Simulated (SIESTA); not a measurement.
**BaC2: 7 runs along one coordinate**

System: BaC2 (3 atoms in the cell).
Method: Kohn-Sham DFT of a periodic cell, PBEsol, PseudoDojo 0.4 standard, converted to PSML, no spin polarisation (SIESTA 5.4.2).

The 7 runs differ only in the geometry, by an even scaling of the cell at fixed fractional positions. The structure derives from a Materials Project entry.

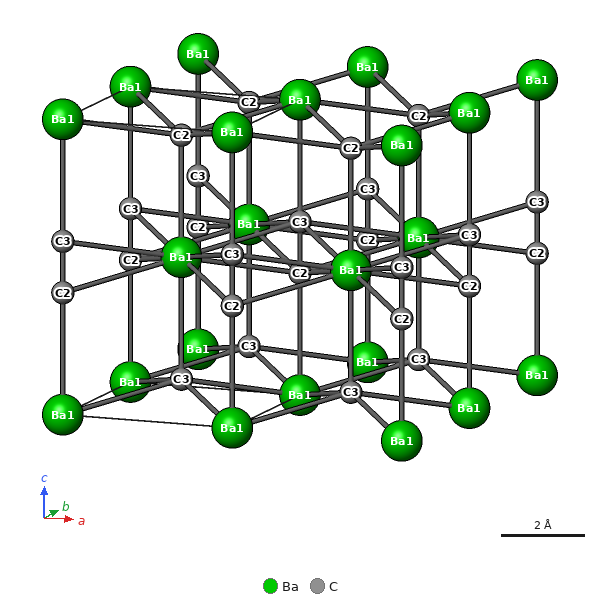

Figure 1. The structure of run 4 (ball-and-stick view of the cell 2 times as large as that of the calculation, set on its symmetry axes, repeated 2 × 2 × 1, seen slightly off an axis; atoms are numbered from 1 in the order of the input).

### Input of run 4
```
SystemName                      BaC2
SystemLabel                     BaC2
NumberOfSpecies                 2
NumberOfAtoms                   3
%block ChemicalSpeciesLabel
  1  56 Ba
  2   6 C
%endblock ChemicalSpeciesLabel

LatticeConstant                 1.0 Ang
%block LatticeVectors
    -2.2035210000     2.2035210000     3.6344930000
     2.2035210000    -2.2035210000     3.6344930000
     2.2035210000     2.2035210000    -3.6344930000
%endblock LatticeVectors
AtomicCoordinatesFormat         Fractional
%block AtomicCoordinatesAndAtomicSpecies
     0.0000000000     0.0000000000     0.0000000000  1  Ba
     0.4129920000     0.4129920000     0.0000000000  2  C
     0.5870080000     0.5870080000     0.0000000000  2  C
%endblock AtomicCoordinatesAndAtomicSpecies

%block kgrid.MonkhorstPack
    9   0   0  0.0
    0   9   0  0.0
    0   0   9  0.0
%endblock kgrid.MonkhorstPack
XC.Functional                   GGA
XC.Authors                      PBEsol
PAO.BasisSize                   DZP
PAO.EnergyShift                 0.003 Ry
Mesh.Cutoff                     500 Ry
OccupationFunction              FD
ElectronicTemperature           0.05 eV
MaxSCFIterations                120
SCF.MustConverge                false
SCF.Mixer.Method                Pulay
SCF.Mixer.Weight                0.25
SCF.Mixer.History               8
SCF.DM.Tolerance                5.0e-05
SCF.H.Tolerance                 1.0e-03 eV
WriteForces                     true
Charge.Mulliken                 end
Charge.Hirshfeld                end
Charge.Voronoi                  end
SaveRho                         true
SaveElectrostaticPotential      true
%block PAO.Basis
  Ba 5
  n=5 0 2
    4.395 0.000
  n=6 0 2
    9.500 0.000
  n=5 1 2
    5.243 0.000
  n=6 1 1
    9.500
  n=5 2 1
    7.000
%endblock PAO.Basis
```

Command:
```bash
siesta BaC2.fdf > BaC2.out 2>&1
```

Run 6 has the same physical settings and fractional positions; its lattice vectors (Å) are:
```
  -2.232518    2.232518    3.682321
   2.232518   -2.232518    3.682321
   2.232518    2.232518   -3.682321
```

### Results, with one run withheld

```tsv
run	volume per atom (Å³)	free energy per atom, from the lowest run given (meV)	pressure (GPa)	gap on the mesh (eV)
1	22.118	32.58	6.10	1.42
2	22.589	17.36	4.31	1.48
3	23.059	7.15	2.68	1.53
4	23.530	1.50	1.20	1.59
5	24.000	0.00	−0.15	1.63
6	24.471	?	?	?
7	24.942	8.00	−2.49	1.72
```

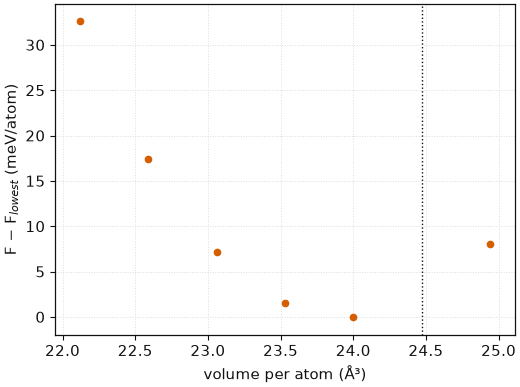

Figure 2. Free energy per atom of the runs given; the dotted line marks run 6.

Fit the runs given and predict run 6.

A cubic polynomial in V^(−2/3) (the Birch–Murnaghan form), fitted to the 6 runs given, misses them by at most 0.01 meV per atom. With x = V^(−2/3) − 0.12243 Å⁻², it reads F = 3.2197 + 3150.7 x + 7.624e+05 x² − 8.2814e+05 x³ (meV per atom). At run 6 it gives 2.27 meV per atom, and the run itself gives 2.28. The slope of the fit gives a pressure −dF/dV of −1.38 GPa there, and the run prints −1.38 GPa. The fit has its minimum at 23.945 Å³ per atom, where V d²F/dV² gives 66.1 GPa. Cell shape and fractional positions are held, so this is the stiffness under even scaling; the relaxed bulk modulus wasn't computed. The gap on the mesh goes, without turning, from 1.42 eV in run 1 to 1.72 eV in run 7; run 6 has 1.68 eV. These are gaps of this functional on this mesh, which can miss the band edges; they aren't the measured gap.

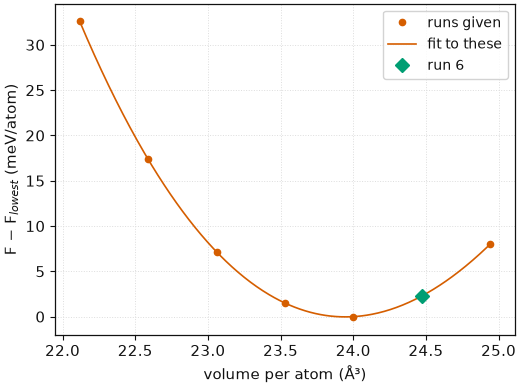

Figure 3. The fit and the withheld run.

### Some lines of the output (run 6)
```
[...]
outcell: Cell volume (Ang**3)        :     73.4128
stepf: Fermi-Dirac step function
siesta: Etot    =     -1087.310370
siesta: FreeEng =     -1087.310370
        iscf     Eharris(eV)        E_KS(eV)     FreeEng(eV)     dDmax    Ef(eV) dHmax(eV)
siesta: E_KS(eV) =            -1089.8750
siesta: E_KS - E_eggbox =     -1089.8750
siesta: Etot    =     -1089.875005
siesta: FreeEng =     -1089.875005
siesta:         Fermi =      -6.303778
siesta: Cell volume =         73.412761 Ang**3
    Orbital volume contribution        =           3.303403 eV
```

Notes: Points of doubt noted for this run: mulliken charges of long orbitals. With a small basis of atomic orbitals these values can differ much from converged plane-wave results.

Timing: 6 timed runs behind this (PBEsol single point; inputs of 3 atoms) took 32 to 37 s of wall time each (median 34 s), on one thread of Arm Neoverse V2. Launch command of the longest: `siesta < BaC2.fdf > BaC2.out 2>&1`. The hosts were shared with other jobs.
